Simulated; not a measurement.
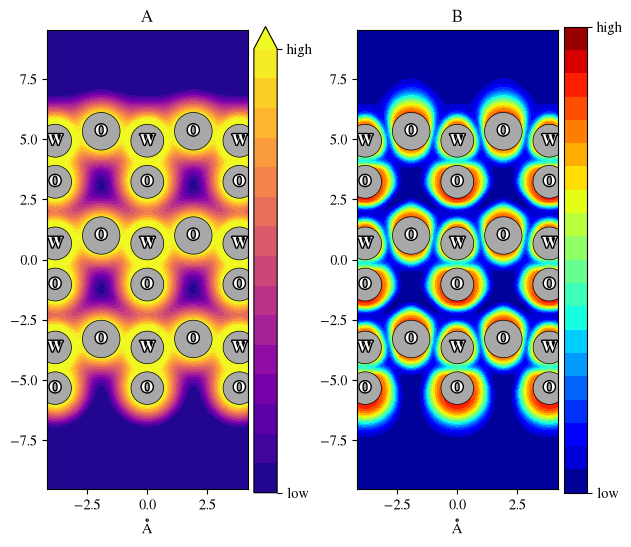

WO$_{3}$ (slab): 2 fields on the (100) plane of the calculation cell, a cut from vacuum to vacuum, with unlabelled colour scales. Grey discs cover the atomic cores.

These are results of DFT PBE, scalar-relativistic, plane waves, PAW, not measurements.

```yaml
crystal:
  lattice:
    - [3.82613, 0.00000, 0.00000]
    - [0.00000, 3.82613, 0.00000]
    - [0.00000, 0.00000, 24.56533]
  atoms:
    - { symbol: O, position: [0.00000, 0.00000, 0.28559] }
    - { symbol: W, position: [0.00000, 0.00000, 0.35439] }
    - { symbol: O, position: [0.00000, 0.50000, 0.36870] }
    - { symbol: O, position: [0.50000, 0.00000, 0.36870] }
    - { symbol: O, position: [0.00000, 0.00000, 0.46072] }
    - { symbol: W, position: [0.00000, 0.00000, 0.53022] }
    - { symbol: O, position: [0.00000, 0.50000, 0.54362] }
    - { symbol: O, position: [0.50000, 0.00000, 0.54362] }
    - { symbol: O, position: [0.00000, 0.00000, 0.63445] }
    - { symbol: W, position: [0.00000, 0.00000, 0.70386] }
    - { symbol: O, position: [0.00000, 0.50000, 0.71988] }
    - { symbol: O, position: [0.50000, 0.00000, 0.71988] }
```

Q: The panels show electron localisation function and valence pseudo-density in some order. Assign them.

A: Panel A: valence pseudo-density. Panel B: electron localisation function. From the grid: W–O (1.69 Å): ρ at the midpoint is about 2.1 e/Å³; the ELF peaks at about 0.75 in the valence shell of O, 0.5 Å from its nucleus, and is about 0.40 at the midpoint. W–O (1.94 Å): ρ at the midpoint is about 1 e/Å³; the ELF peaks at about 0.80 in the valence shell of O, 0.6 Å from its nucleus, and drops to about 0.25 between the two atoms.

Timing: the PBE relaxation behind this (12 atoms in its input) took 6.2 min of wall time on one thread of Intel Xeon Platinum 8375C (Ice Lake), with a peak memory of 0.63 GiB. Command: `dft run input.yaml --threads 1 --pin off --max-ram 2560MiB --backend cpu --events-out ev --progress --plain --runs-dir out`. The host was shared, so the time is rough. The program was a development build.
